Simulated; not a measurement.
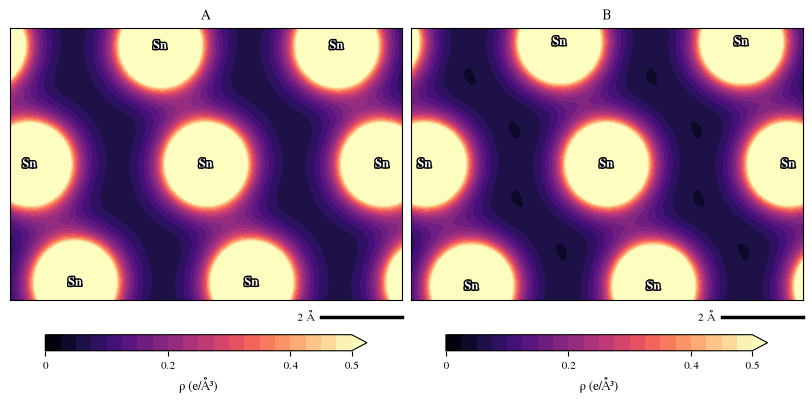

Sn. The valence pseudo-density of two cells that differ in size, on the (11̄0) plane of each (indices in the axes of the calculation cell), at one length scale and on one colour scale: B has 28.4 Å³ an atom and A 25.8.

Method: DFT PBE, scalar-relativistic, plane waves, PAW.

In a PAW calculation such maps are meaningful between the atoms, not at the nuclei.

The larger cell:

```
Sn
1.0
    -2.96432    2.96432    1.61635
     2.96432   -2.96432    1.61635
     2.96432    2.96432   -1.61635
Sn
2
Cartesian
  0.0000 2.9643 0.8082
  0.0000 0.0000 0.0000
```

The smaller cell: a = 4.354 Å, b = 4.354 Å, c = 4.354 Å, α = 97.44°, β = 97.44°, γ = 137.83°.

### What does the compression do to the bonding and the properties?

From the larger cell to the smaller, one Sn–Sn contact goes from 3.23 to 3.13 Å, and the density at its midpoint from 0.18 to 0.2 e/Å³; the pressure goes from 0.0 to 6 GPa.

Wall times with 2 atoms in the input: PBE fixed-volume relaxation, 13 s; PBE single point, 28 s. They ran on one thread of AMD EPYC 9R45 (Zen 5). The times give a sense of scale, and aren't a controlled comparison. The hosts were shared with other jobs. The program was a development build.
